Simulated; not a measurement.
**Geometry relaxation of Mo$_{6}$Se$_{13}$ (charge −1) (part 4 of 4)**

Continued. System: Mo$_{6}$Se$_{13}$ (defect cell, 38 atoms in the cell, total charge −1). Method: DFT PBE, scalar-relativistic, plane waves, PAW, spin-polarised; cutoff 420 eV, 2×2×2 k-mesh, Gaussian smearing of 0.01 eV, collinear spins. The structure derives from a Materials Project entry. It belongs to a series of runs on one base structure; here: Mo vacancy (site a), charge -1, atoms relaxed at the host's cell.

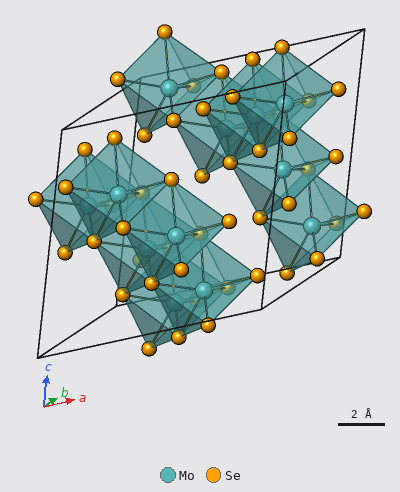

Fig. 1: The geometry at step 2 of the log (polyhedral view of the cell of the calculation, seen slightly off an axis; polyhedra are completed across the faces of the cell).

File populations.tsv, continued
```
24	Se	2_3D	-	4.999918	4.999917
25	Se	0_4S	-	0.910093	0.910098
25	Se	1_4P	-	2.131145	2.122528
25	Se	2_3D	-	4.999911	4.999911
26	Se	0_4S	-	0.910551	0.910184
26	Se	1_4P	-	2.124734	2.122959
26	Se	2_3D	-	4.999916	4.999914
27	Se	0_4S	-	0.910551	0.910184
27	Se	1_4P	-	2.124734	2.122959
27	Se	2_3D	-	4.999916	4.999914
28	Se	0_4S	-	0.911616	0.910864
28	Se	1_4P	-	2.122698	2.112911
28	Se	2_3D	-	4.999912	4.999911
29	Se	0_4S	-	0.932003	0.928636
29	Se	1_4P	-	2.270453	2.001332
29	Se	2_3D	-	4.999929	4.999932
30	Se	0_4S	-	0.910551	0.910184
30	Se	1_4P	-	2.124734	2.122959
30	Se	2_3D	-	4.999916	4.999914
31	Se	0_4S	-	0.932003	0.928636
31	Se	1_4P	-	2.270453	2.001332
31	Se	2_3D	-	4.999929	4.999932
32	Se	0_4S	-	0.932003	0.928636
32	Se	1_4P	-	2.270453	2.001332
32	Se	2_3D	-	4.999929	4.999932
33	Se	0_4S	-	0.911635	0.911125
33	Se	1_4P	-	2.117203	2.109265
33	Se	2_3D	-	4.999916	4.999915
34	Se	0_4S	-	0.911635	0.911125
34	Se	1_4P	-	2.117203	2.109265
34	Se	2_3D	-	4.999916	4.999915
35	Se	0_4S	-	0.911616	0.910864
35	Se	1_4P	-	2.122698	2.112911
35	Se	2_3D	-	4.999912	4.999911
36	Se	0_4S	-	0.911616	0.910864
36	Se	1_4P	-	2.122698	2.112911
36	Se	2_3D	-	4.999912	4.999911
37	Se	0_4S	-	0.911635	0.911125
37	Se	1_4P	-	2.117203	2.109265
37	Se	2_3D	-	4.999916	4.999915
```

Trajectory as extended XYZ (Å, eV, eV/Å), 3 frames, from step=1 to step=3
```
38
Lattice="-4.9814 4.7934 -7.4958 6.6419 1.9174 -7.4958 -1.6605 -6.7108 -7.4958" Properties=species:S:1:pos:R:3:forces:R:3 step=1 energy=-201679.77797
Mo    1.6738    4.8141  -14.9896    0.1678   0.0437  -0.0006
Mo    1.6359    2.8773   -7.4939   -0.1218   0.1235  -0.0006
Mo    3.3573   -3.8247  -14.9885    0.1284   0.1229   0.0016
Mo   -1.6591   -0.9643  -14.9897   -0.0162  -0.0394  -0.0002
Mo    1.6717   -2.8980   -7.4939   -0.0460  -0.1672  -0.0006
Mo   -1.6661    2.8776   -7.4939   -0.0260   0.0337  -0.0002
Mo   -4.9773   -0.9546  -14.9897    0.0422   0.0056  -0.0002
Mo    1.6718   -0.9833  -14.9882   -0.0252  -0.0006  -0.0002
Mo   -1.6449   -2.8539   -7.4925    0.0131  -0.0215  -0.0002
Mo   -0.0095    1.8808  -14.9885    0.0423  -0.1727   0.0016
Mo   -0.0269    0.0265   -7.4928   -0.1707   0.0497   0.0016
Mo   -3.3479    0.0025   -7.4925    0.0121   0.0222  -0.0002
Se    3.3210    0.0000  -13.3185    0.0000   0.0000  -0.0236
Se    0.0247   -1.8975   -5.8249    0.0304   0.0135  -0.0467
Se    1.6309    2.8875  -13.3206   -0.0269   0.0195  -0.0467
Se   -1.6909    0.9653   -5.8184    0.0182  -0.0058  -0.0155
Se    0.0105    5.7635  -13.3573   -0.0423  -0.0284  -0.0053
Se    1.6654   -2.9074  -13.3206   -0.0035  -0.0331  -0.0467
Se   -1.6559    2.8613  -13.3573   -0.0034   0.0509  -0.0053
Se    1.6454    0.9621   -5.8615    0.0458  -0.0225  -0.0053
Se   -4.9746   -2.8631  -13.3137   -0.0228  -0.0056  -0.0095
Se   -1.6751   -2.8765  -13.3137    0.0163  -0.0169  -0.0095
Se    5.0024   -2.8530  -13.3141   -0.0141  -0.0128  -0.0155
Se    0.0095   -0.0297  -13.3141   -0.0041   0.0186  -0.0155
Se   -3.3132   -0.0124  -13.3137    0.0065   0.0225  -0.0095
Se   -3.3210   -1.9174   -9.1615    0.0000   0.0000   0.0253
Se    0.0244   -1.8976   -9.1609    0.0297   0.0133   0.0463
Se    1.6312    2.8873  -16.6566   -0.0263   0.0190   0.0463
Se   -1.6912    0.9653   -9.1680    0.0186  -0.0053   0.0155
Se    4.9911    0.9702   -9.1248   -0.0413  -0.0304   0.0051
Se    1.6654   -2.9071  -16.6566   -0.0033  -0.0323   0.0463
Se    3.3261   -1.9314   -9.1248   -0.0057   0.0510   0.0051
Se    1.6457    0.9613   -9.1248    0.0470  -0.0206   0.0051
Se   -3.3139    3.8479   -9.1704   -0.0216  -0.0045   0.0089
Se   -0.0150    3.8342   -9.1704    0.0147  -0.0165   0.0089
Se   -1.6394   -4.7701   -9.1680   -0.0139  -0.0134   0.0155
Se    0.0096   -0.0299  -16.6637   -0.0047   0.0188   0.0155
Se   -3.3130   -0.0127  -16.6661    0.0069   0.0210   0.0089
38
Lattice="-4.9814 4.7934 -7.4958 6.6419 1.9174 -7.4958 -1.6605 -6.7108 -7.4958" Properties=species:S:1:pos:R:3:forces:R:3 step=2 energy=-201679.76538 accepted=F
Mo    1.7077    4.8359  -14.9898   -0.1497   0.0039  -0.0013
Mo    1.6001    2.8957   -7.4940    0.0715  -0.1316  -0.0013
Mo    3.3935   -3.8059  -14.9885   -0.0674  -0.1105  -0.0002
Mo   -1.6674   -0.9854  -14.9897    0.0279   0.1066  -0.0003
Mo    1.6737   -2.9381   -7.4940    0.0783   0.1277  -0.0013
Mo   -1.6802    2.8954   -7.4939    0.0784  -0.0775  -0.0003
Mo   -4.9548   -0.9513  -14.9897   -0.1063  -0.0291  -0.0003
Mo    1.6617   -0.9902  -14.9881    0.0174   0.0371   0.0007
Mo   -1.6338   -2.8592   -7.4924   -0.0408  -0.0035   0.0007
Mo   -0.0114    1.8402  -14.9885   -0.0620   0.1136  -0.0002
Mo   -0.0612    0.0484   -7.4927    0.1294  -0.0031  -0.0002
Mo   -3.3488    0.0147   -7.4924    0.0235  -0.0336   0.0007
Se    3.3210    0.0000  -13.3327    0.0000   0.0000   0.0810
Se    0.0409   -1.8897   -5.8433   -0.0464   0.0003   0.0842
Se    1.6161    2.8976  -13.3391    0.0229  -0.0404   0.0842
Se   -1.7064    0.9878   -5.8120   -0.0160  -0.0741   0.0044
Se    0.0121    5.7639  -13.3746    0.0392   0.0339   0.0234
Se    1.6640   -2.9253  -13.3391    0.0235   0.0400   0.0842
Se   -1.6563    2.8597  -13.3746    0.0098  -0.0509   0.0234
Se    1.6442    0.9632   -5.8788   -0.0490   0.0170   0.0234
Se   -4.9676   -2.8446  -13.2978   -0.0333  -0.0361  -0.0396
Se   -1.6947   -2.8798  -13.2978    0.0479  -0.0108  -0.0396
Se    5.0297   -2.8508  -13.3077   -0.0561   0.0509   0.0044
Se   -0.0023   -0.0544  -13.3077    0.0721   0.0232   0.0044
Se   -3.3006   -0.0278  -13.2978   -0.0146   0.0469  -0.0396
Se   -3.3210   -1.9174   -9.1468    0.0000   0.0000  -0.0802
Se    0.0402   -1.8899   -9.1425   -0.0450   0.0005  -0.0843
Se    1.6165    2.8971  -16.6382    0.0221  -0.0393  -0.0843
Se   -1.7066    0.9879   -9.1742   -0.0157  -0.0733  -0.0038
Se    4.9928    0.9704   -9.1076    0.0390   0.0348  -0.0235
Se    1.6642   -2.9246  -16.6382    0.0230   0.0387  -0.0843
Se    3.3254   -1.9330   -9.1076    0.0107  -0.0512  -0.0235
Se    1.6447    0.9626   -9.1076   -0.0497   0.0164  -0.0235
Se   -3.3066    3.8668   -9.1865   -0.0339  -0.0370   0.0401
Se   -0.0350    3.8312   -9.1865    0.0490  -0.0109   0.0401
Se   -1.6121   -4.7680   -9.1742   -0.0556   0.0502  -0.0038
Se   -0.0022   -0.0546  -16.6700    0.0713   0.0231  -0.0038
Se   -3.3004   -0.0285  -16.6822   -0.0150   0.0479   0.0401
38
Lattice="-4.9814 4.7934 -7.4958 6.6419 1.9174 -7.4958 -1.6605 -6.7108 -7.4958" Properties=species:S:1:pos:R:3:forces:R:3 step=3 energy=-201679.78866
Mo    1.6879    4.8226  -14.9898   -0.0118  -0.0100  -0.0006
Mo    1.6215    2.8852   -7.4940    0.0145  -0.0052  -0.0006
Mo    3.3744   -3.8147  -14.9885   -0.0028  -0.0077   0.0003
Mo   -1.6596   -0.9696  -14.9897   -0.0052  -0.0072   0.0001
Mo    1.6720   -2.9144   -7.4940   -0.0027   0.0152  -0.0006
Mo   -1.6704    2.8808   -7.4939   -0.0036   0.0081   0.0001
Mo   -4.9724   -0.9525  -14.9897    0.0088  -0.0009   0.0001
Mo    1.6698   -0.9845  -14.9881   -0.0039   0.0054  -0.0001
Mo   -1.6428   -2.8550   -7.4924   -0.0027  -0.0061  -0.0001
Mo   -0.0094    1.8610  -14.9885   -0.0053   0.0063   0.0003
Mo   -0.0441    0.0363   -7.4927    0.0081   0.0014   0.0003
Mo   -3.3480    0.0049   -7.4924    0.0067   0.0007  -0.0001
Se    3.3210    0.0000  -13.3211    0.0000   0.0000  -0.0003
Se    0.0299   -1.8929   -5.8324    0.0052  -0.0023   0.0022
Se    1.6243    2.8897  -13.3282   -0.0006   0.0056   0.0022
Se   -1.6977    0.9688   -5.8153   -0.0032   0.0097   0.0071
Se    0.0097    5.7638  -13.3647    0.0023   0.0003  -0.0015
Se    1.6667   -2.9142  -13.3282   -0.0046  -0.0034   0.0022
Se   -1.6552    2.8617  -13.3647   -0.0009  -0.0022  -0.0015
Se    1.6455    0.9613   -5.8689   -0.0015   0.0018  -0.0015
Se   -4.9745   -2.8585  -13.3100    0.0122   0.0049   0.0026
Se   -1.6791   -2.8788  -13.3100   -0.0103   0.0081   0.0026
Se    5.0089   -2.8488  -13.3110    0.0100  -0.0021   0.0071
Se    0.0098   -0.0373  -13.3110   -0.0068  -0.0077   0.0071
Se   -3.3092   -0.0147  -13.3100   -0.0019  -0.0130   0.0026
Se   -3.3210   -1.9174   -9.1584    0.0000   0.0000   0.0002
Se    0.0295   -1.8930   -9.1533    0.0050  -0.0023  -0.0021
Se    1.6247    2.8894  -16.6491   -0.0005   0.0054  -0.0021
Se   -1.6979    0.9689   -9.1710   -0.0034   0.0098  -0.0071
Se    4.9904    0.9703   -9.1175    0.0024   0.0003   0.0014
Se    1.6668   -2.9137  -16.6491   -0.0044  -0.0032  -0.0021
Se    3.3266   -1.9310   -9.1175   -0.0010  -0.0022   0.0014
Se    1.6459    0.9606   -9.1175   -0.0014   0.0019   0.0014
Se   -3.3137    3.8527   -9.1742    0.0122   0.0047  -0.0025
Se   -0.0192    3.8320   -9.1742   -0.0102   0.0082  -0.0025
Se   -1.6329   -4.7661   -9.1710    0.0101  -0.0019  -0.0071
Se    0.0099   -0.0376  -16.6667   -0.0067  -0.0078  -0.0071
Se   -3.3090   -0.0153  -16.6700   -0.0020  -0.0129  -0.0025
```

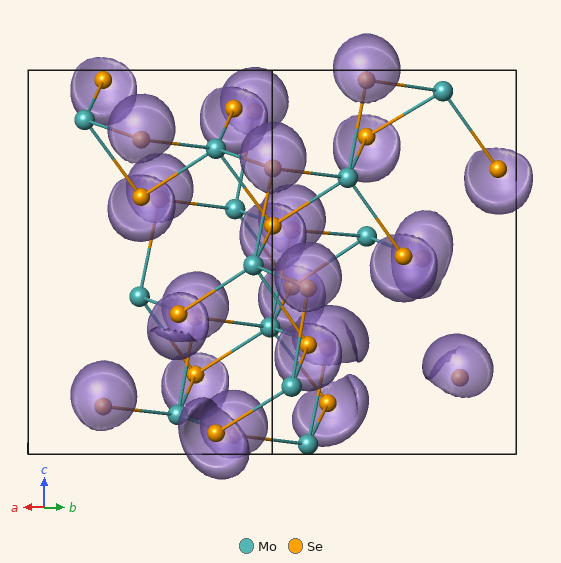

Fig. 2: Isosurface of the electron localisation function at 0.8 (purple), seen along [110]. Core shells and regions of very low density are left out. Sticks mark near contacts. The outline is the calculation cell. Values along some short contacts: Mo–Se (2.52 Å): the ELF is about 0.50 at the midpoint. The plotted fields are those of the smooth pseudo-waves, so they aren't physical inside the PAW spheres.

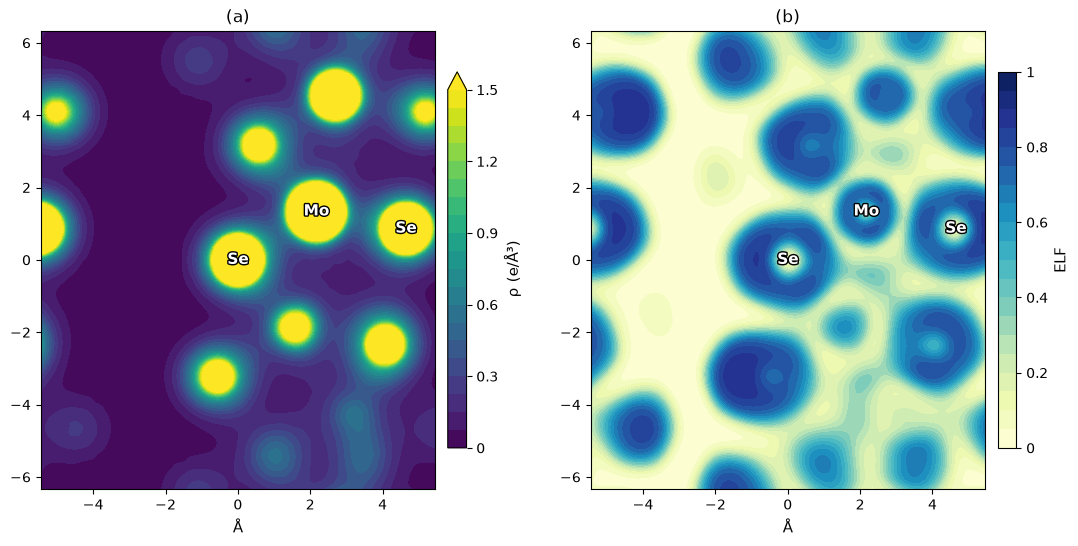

Fig. 3: (a) valence pseudo-density; (b) electron localisation function on the (011) plane of the calculation cell. Atoms in the plane: Mo and Se. Mo–Se (2.55 Å): ρ is about 0.51 e/Å³ halfway; the ELF is about 0.50 at the midpoint. The density dies away to nearly zero in the voids. The strong features right at Mo lie inside the PAW spheres (semicore, d or f shells) and say nothing about bonding.

Results in brief

| quantity | value |
| --- | --- |
| outcome | converged |
| electrons treated | 585 |
| free energy | −201679.7887 eV |
| Fermi energy | 9.436 eV |
| gap on the k-point mesh | none (metallic) |
| net moment of the cell | 3.50 μB |
| integrated absolute moment | 3.60 μB |
| final volume | 930.72 Å³ |
| largest force (length of the vector) at the end | 0.015 eV/Å |
| wall time | 2.8 min (CPU time 11 min) |
| peak memory | 5.8 GiB |

The cell is charged and computed with a neutralising background, so its energy and pressure depend on the cell and aren't those of a real crystal.

Hardware: 4 threads of Intel Xeon 6975P-C (Granite Rapids). The machine was shared, and the program was a development build.
